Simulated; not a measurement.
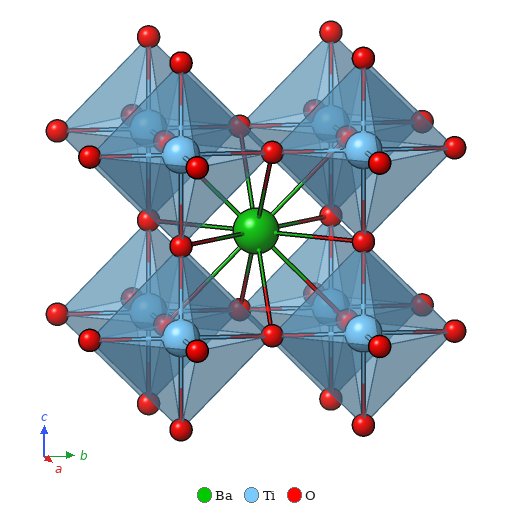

System: BaTiO₃, space group Pm-3m (No. 221). The picture shows the cell.

Input of the run:
```
crystal:
  lattice:
    - [3.9699011555, 0.0, 0.0]
    - [0.0, 3.9699011555, 0.0]
    - [0.0, 0.0, 3.9699011555]
  atoms:
    - { symbol: Ba, position: [0.5, 0.5, 0.5] }
    - { symbol: Ti, position: [0.0, 0.0, 0.0] }
    - { symbol: O, position: [0.5, 0.0, 0.0] }
    - { symbol: O, position: [0.0, 0.5, 0.0] }
    - { symbol: O, position: [0.0, 0.0, 0.5] }
kpoints:
  mp_grid: { grid: [6, 6, 6] }
hamiltonian:
  xc: pbesol
scf:
  occupations: { method: fixed }
phonons:
  method: dfpt
  dielectric: true
  qpoints: [[0, 0, 0]]
  rigid_motions: translations
```

Run as:
```bash
dft run input.yaml --threads 2 --pin off --max-ram 29491MiB --backend cpu --events-out ev --progress --plain --runs-dir out
```

Calculation: Born effective charges by linear response at the zone centre, in units of the proton charge, Cartesian axes of the given cell; DFT, PBEsol, plane waves, PAW. Level: PBEsol, no spin polarisation.

- periodic directions: 3
- potentials: PAW
- wave cutoff: 420 eV
- k mesh: 6×6×6

What does the calculation give for the mean Born effective charge of each atom? The cases: Ba; Ti; O 1; O 2; O 3.

The largest in size is that of Ti, 7.34 e, and the charges add up to 0.00 e. O 1, O 2 and O 3 are equally anisotropic; for O 1: its diagonal components run from −5.80 to −2.16 e.

```json
{"atom": "Ba", "mean Born effective charge (e)": "2.8", "Born charge xx (e)": "2.778", "Born charge zz (e)": "2.778"}
{"atom": "Ti", "mean Born effective charge (e)": "7.3", "Born charge xx (e)": "7.337", "Born charge zz (e)": "7.337"}
{"atom": "O 1", "mean Born effective charge (e)": "-3.4", "Born charge xx (e)": "-5.801", "Born charge zz (e)": "-2.157"}
{"atom": "O 2", "mean Born effective charge (e)": "-3.4", "Born charge xx (e)": "-2.157", "Born charge zz (e)": "-2.157"}
{"atom": "O 3", "mean Born effective charge (e)": "-3.4", "Born charge xx (e)": "-2.157", "Born charge zz (e)": "-5.801"}
```

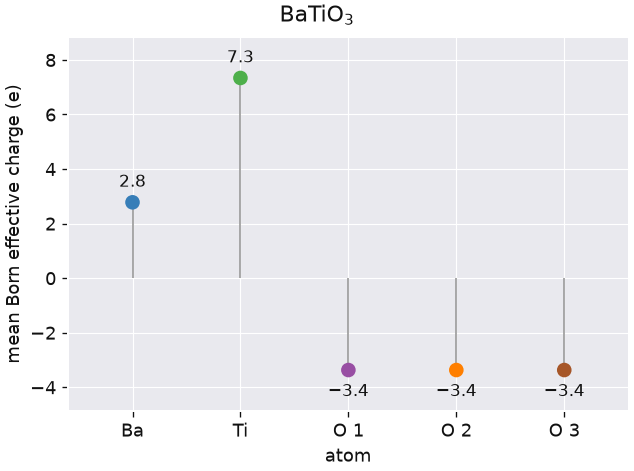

Time and hardware: the PBEsol phonon run behind this took 58 s of wall time on 2 threads of AMD EPYC 7R13 (Zen 3). The host was shared, and the program was a development build.
